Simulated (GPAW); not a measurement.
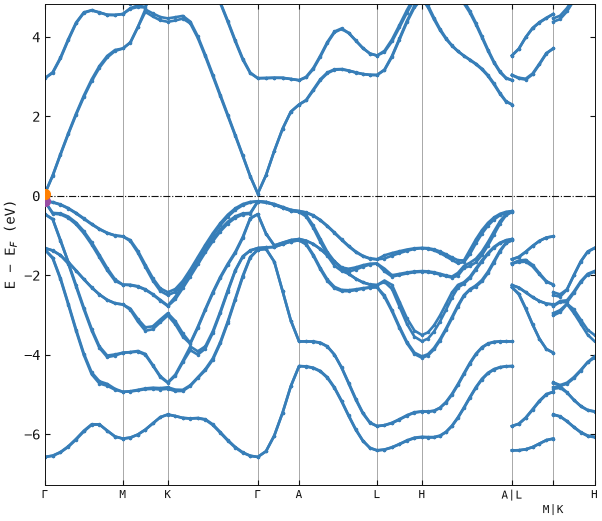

Describe the figure.

Band structure of InGaN2, space group P3m1, 4 atoms in the cell (a = 3.399 Å, c = 5.552 Å (hexagonal axes)). Level of theory: PBEsol, PAW data sets generated in the run's folder for this functional, spin-orbit coupling, no magnetisation, 9×9×5 k mesh, 800 eV cutoff; code GPAW 26.7.0. Energies are counted from the Fermi level.

The bands leave a gap. The gap along this path is 0.20 eV and direct: both edges lie at Γ. The direct gaps are 2.68 eV at A, 4.64 eV at L and 0.20 eV at Γ.

Spin-orbit coupling was added after a scalar SCF, so levels and gaps hold it while energy, forces, pressure and moments don't. This program's spin-orbit splittings come out too wide for heavy elements. LDA, GGA and most meta-GGA functionals understate gaps. The cell is at −4 GPa in this functional. The cell comes from a database of computed structures, and whether it is the stable form of this composition wasn't checked.

Timing: the PBEsol band structure behind this (4 atoms in its input) took 2.7 min on one thread of Arm Neoverse V1. The host was shared, so the time is rough.
